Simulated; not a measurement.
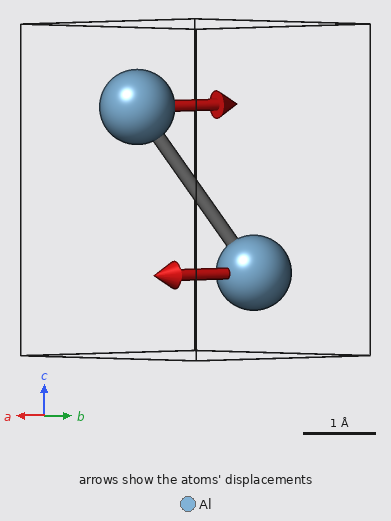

Normal modes of crystalline Al at 0.98 times its rest volume, space group P6₃/mmc (No. 194), at the zone centre. The optical levels lie at 151 (×2), 325 cm⁻¹. One mode is drawn. The red arrows give the relative displacements of the atoms. Style: ball-and-stick. Shown: the cell of the calculation, from a free direction.

Computed with an electronic-structure code, DFT PBEsol, scalar-relativistic, plane waves, PAW. Set-up: plane-wave cutoff 420 eV; k-point mesh 18 × 18 × 10; occupations fermi dirac; smearing width 0.15 eV; no spin polarisation.

The frequencies depend somewhat on the k-mesh and the smearing.

**Which of these frequencies is the drawn mode's?**

The level at 151 cm⁻¹. This is the E₂g mode (doubly degenerate; one member of the set is drawn), the lowest optical level, Raman-active by symmetry. All motion is along a; atoms of one kind move against one another, with no net shift of their sublattice.

Run time: the PBEsol phonon run behind this took 12 s of wall time on one thread of Intel Xeon 6975P-C (Granite Rapids), with a peak memory of 0.69 GiB. The host was shared, so the time is rough. The program was a development build.
